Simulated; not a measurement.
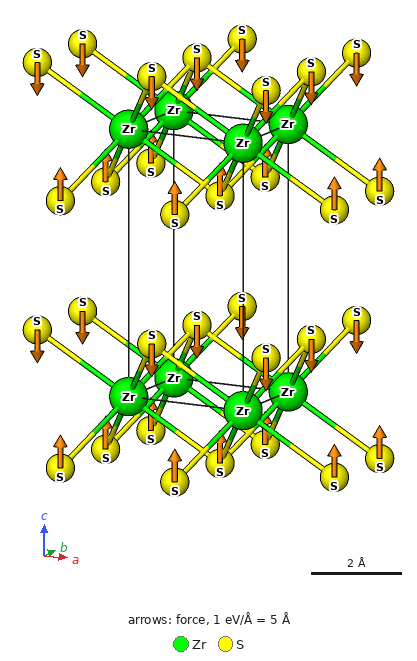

Starting geometry of crystalline ZrS2 (set up in P-3m1) with the computed forces as orange arrows. Style: ball-and-stick. Shown: the cell of the calculation, slightly off an axis.

The run lets cell and atoms move.

All numbers below come from Kohn-Sham DFT of a periodic cell, PBEsol with D4, built-in PAW.

Input
```yaml
crystal:
  lattice:
    - [3.6913825498, 0.0, 0.0]
    - [-1.8456912749, 3.1968310632, 0.0]
    - [0.0, 0.0, 6.04107701]
  atoms:
    - { symbol: Zr, position: [0.0, 0.0, 0.0] }
    - { symbol: S, position: [0.3333333333, 0.6666666667, 0.23790997] }
    - { symbol: S, position: [0.6666666667, 0.3333333333, 0.76209003] }
hamiltonian:
  xc: pbesol
  pseudopotentials: { kind: paw }
  dispersion: d4
kpoints:
  mp_grid: { grid: [8, 8, 5] }
scf:
  occupations: { method: fermi_dirac, width: 0.05 }
output:
  forces: true
  stress: true
  write_density: true
  write_potential: true
  elf: true
  volumetric_format: npy
relax:
  f_tol: 0.01
  max_steps: 40
  cell: { stress_tol: 0.05 }
```

Run as
```bash
dft run input.yaml --threads 2 --pin off --max-ram 5120MiB --backend cpu --events-out ev --progress --plain --runs-dir out
```

> Is this structure relaxed? If not, where do the atoms go?

It isn't relaxed: the largest force vector, on S atoms, is 0.15 eV/Å. Measured relative to the changing cell, the final displacements run against the starting forces (cosine between the two patterns −1.00). Over 4 accepted moves (5 points after the start) the energy falls by 21.4 meV per atom. The largest force component goes from 0.15 to 0.0017 eV/Å. The pressure goes from −3.52 to 0.00 GPa. At 1 point the geometry stayed and the basis and grid were re-selected for the new cell (energy shift of 0.2 meV per atom at most each time). The largest moves relative to the cell, 0.11 Å, are those of S atoms. Zr stays in place. The volume changes by −10.3 %, with a = b 3.691 → 3.607 Å (−2.3 %), c 6.041 → 5.679 Å (−6.0 %). Among the contacts that change: S–Zr 2.571 → 2.542 Å. The space group stays P-3m1 (No. 164).

The PBEsol+D4 cell relaxation behind this (3 atoms in its input) took 9.1 s of wall time on 2 threads of Arm Neoverse V1, with a peak memory of 0.37 GiB. The host was shared, and the program was a development build.
